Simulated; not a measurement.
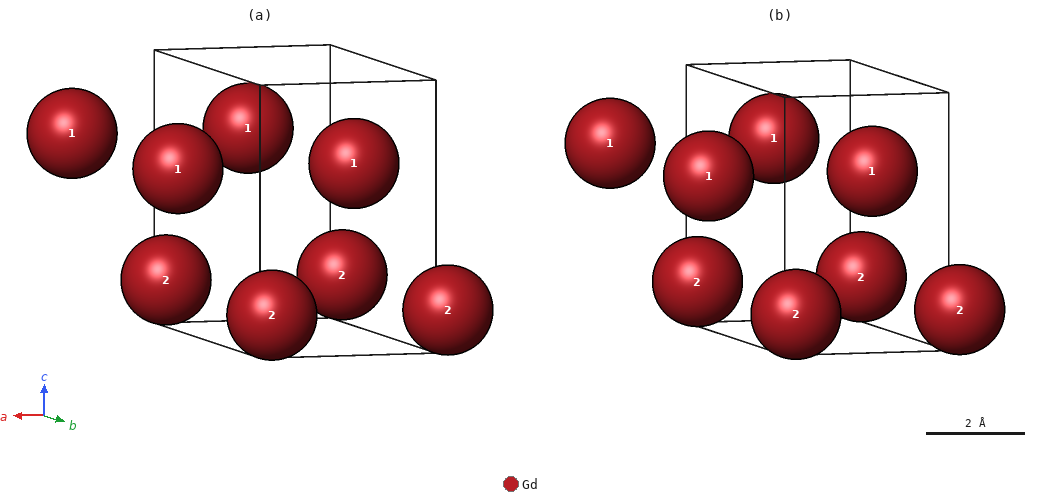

The structure of crystalline Gd (set up in P6_3/mmc) before (left) and after (right) a relaxation, at one scale.

The picture is a spheres-only view of the cell of the calculation, repeated 2 × 2 × 1 with one cell outlined, seen from a free direction.

The run lets cell and atoms move.

Theory: Kohn-Sham DFT of a periodic cell, PBE, built-in PAW.

The input:
```yaml
crystal:
  lattice:
    - [3.636, 0.0, 0.0]
    - [-1.818, 3.1488683682, 0.0]
    - [0.0, 0.0, 5.7826]
  atoms:
    - { symbol: Gd, position: [0.6666666667, 0.3333333333, 0.75], spin: 7.0 }
    - { symbol: Gd, position: [0.3333333333, 0.6666666667, 0.25], spin: 7.0 }
hamiltonian:
  xc: pbe
  pseudopotentials: { kind: paw }
magnetization:
  spin_polarized: true
kpoints:
  mp_grid: { grid: [8, 8, 5] }
scf:
  occupations: { method: fermi_dirac, width: 0.05 }
output:
  forces: true
  stress: true
  eigenvalues: true
  write_density: true
  write_potential: true
  elf: true
  volumetric_format: npy
relax:
  f_tol: 0.01
  max_steps: 40
  cell: { stress_tol: 0.05, p_target: 10.0 }
```

Command:
```bash
dft run input.yaml --threads 2 --pin off --max-ram 5632MiB --backend cpu --events-out ev --progress --plain --runs-dir out
```

**Summarise the run.**

The energy rises by 0.357 eV per cell of the calculation in 4 accepted moves (5 points after the start). With the target pressure of 10 GPa, the enthalpy E + pV changes by −0.397 eV per cell of the calculation. All forces vanish by symmetry, so only the cell relaxes. Pressure: 0.58 GPa at the start and 9.97 GPa at the end. The SCF was repeated once at an unchanged geometry on a basis and grid sized afresh for the cell, which shifted the energy by 1.8 meV per cell of the calculation at most. The atoms keep their places relative to the cell (all moves are under 0.005 Å). Cell: a = b 3.636 → 3.382 Å (−7.0 %), c 5.783 → 5.463 Å (−5.5 %). Volume −18.3 %. Near-neighbour distances that change, for instance: Gd1–Gd1 3.636 → 3.382 Å, Gd1–Gd2 3.573 → 3.358 Å. The space group stays P6_3/mmc (No. 194). The run may lie on a higher electronic state than the lowest, so the end point isn't shown to be the ground-state structure. The run took 8.9 s on 2 threads of AMD EPYC 9R45 96-Core Processor (Zen 5), on a shared host, peak memory 0.48 GiB.
